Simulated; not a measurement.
Band edges of Rb₂O in space group Fm-3m.

Input

```yaml
crystal:
  lattice:
    - [0.0, 3.37, 3.37]
    - [3.37, 0.0, 3.37]
    - [3.37, 3.37, 0.0]
  atoms:
    - { symbol: Rb, position: [0.25, 0.25, 0.25] }
    - { symbol: Rb, position: [0.75, 0.75, 0.75] }
    - { symbol: O, position: [0.0, 0.0, 0.0] }
basis:
  ecutwfc: 420
kpoints:
  mp_grid: { grid: [10, 10, 10] }
hamiltonian:
  xc: pbe
scf:
  occupations: { method: gaussian, width: 0.05 }
output:
  forces: true
  eigenvalues: true
  eigenstates:
    nscf_kmesh: { grid: [30, 30, 30] }
    top_band: c6
    de_dk: true
    localisation: true
  stress: true
checkpoint:
  write: ck
  compress: false
  write_wavefunctions: false
  write_every: 100000
```

Command:

```sh
dft run input.yaml --threads 1 --pin off --max-ram 3072MiB --backend cpu --events-out ev --progress --plain --runs-dir out
```

The calculation used an electronic-structure code, DFT PBE, scalar-relativistic, plane waves, PAW; levels and slopes on a dense k mesh at the converged density. No spin polarisation. Mesh 30×30×30, interpolated with the band slopes. Cell and positions as given, without relaxation.

Masses come from a second pass at points close to the extrema; at the energies drawn a band may no longer be parabolic.

The gap is indirect, 1.50 eV at this level of theory (semilocal functionals give gaps that are too small, and can reorder valleys that lie close).

Valence band: three equivalent maxima at X, two bands meeting there. Band 12 forms the valence edge; band 11 meets it there.
Conduction band: one minimum at Γ, mass 0.34 mₑ in all directions. Band 13 forms the conduction edge.

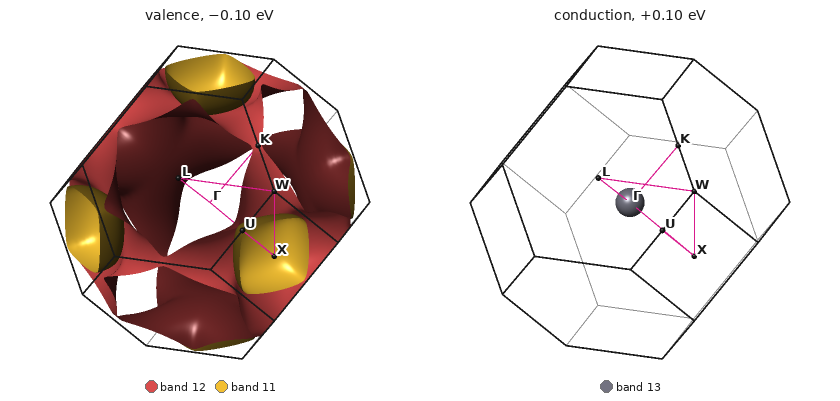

Constant-energy surfaces near the two band edges, measured from each edge.

Where one band's surface lies inside another's, the outer one hides all or part of it.

Spin-orbit coupling, left out here, can change the gap, its kind, the place of the band edges and the masses, since the compound holds Rb.

The run (self-consistency and the dense mesh) took 47 s on 1 thread of AMD EPYC 7R43 64-Core Processor (Zen 3), on a shared host, peak memory 0.74 GiB.
